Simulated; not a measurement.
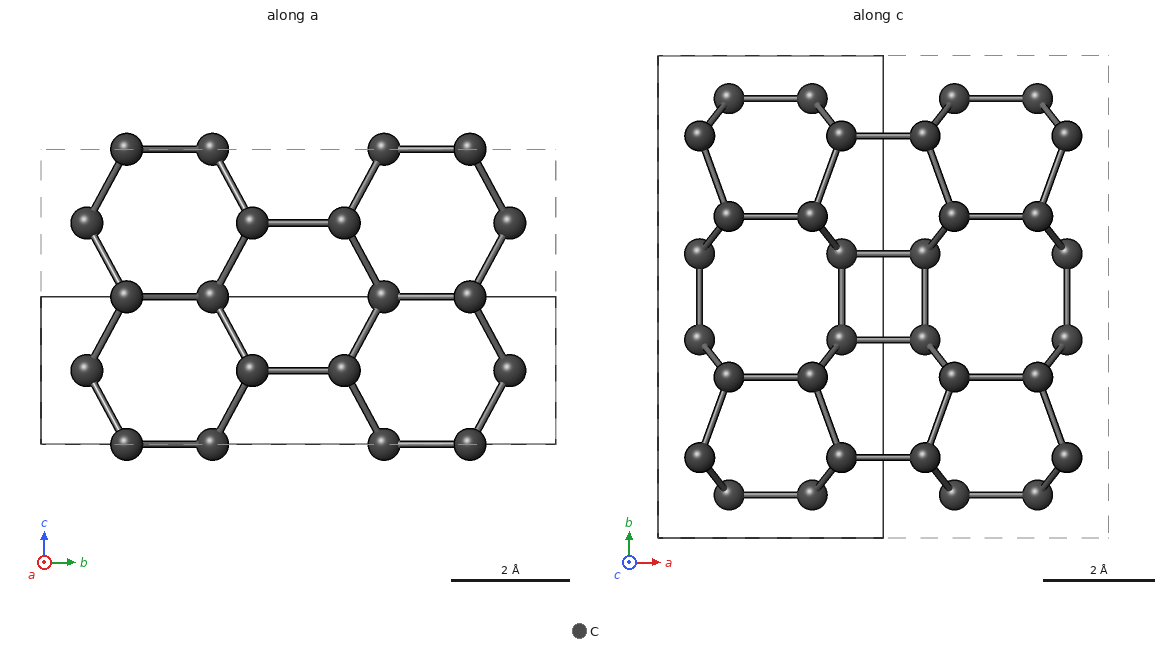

The image is a ball-and-stick drawing of a crystal, viewed along the a axis and along the c axis. A block of 2×1×2 cells is shown, with one conventional unit cell in solid outline.

C, space group Cmmm (No. 65), a = 4.08 Å, b = 8.74 Å, c = 2.50 Å, α = 90.00°, β = 90.00°, γ = 90.00°.

Results below were computed with an electronic-structure code, DFT r2SCAN, scalar-relativistic, plane waves, PAW; the settings were a kinetic-energy cutoff of 500 eV, k-points about 0.28 Å⁻¹ apart, Gaussian smearing of 0.05 eV, no spin polarisation.

Question: Metal or not?

Answer: An insulator at this level, with a gap of 3.28 eV on the k-mesh (the true edges may lie between mesh points, so the gap can be somewhat smaller).

Question: How far is the cell from zero pressure?

Answer: The computed pressure is 18.4 GPa (compressed: it would expand). The stress isn't hydrostatic: its largest component is 51.8 GPa in size.

The cell started as a structure listed in the Materials Project. The cell was then strained or its atoms displaced on purpose. It was the input of a calculation with the program.

At this level of theory the run's own cell isn't at rest (compressed, at 18 GPa), so its distances can differ from those at equilibrium, the more so the softer the solid.

Cost: the r2SCAN single point behind this (8 atoms in its input) needed 3 s of wall time on 2 threads of Intel Xeon 6975P-C (Granite Rapids), with a peak memory of 0.52 GiB. Launch command: `dft run input.yaml --threads 2 --pin off --max-ram 5120MiB --backend cpu --events-out ev --progress --plain --runs-dir out`. The host was shared, so the time is rough. The program was a development build.
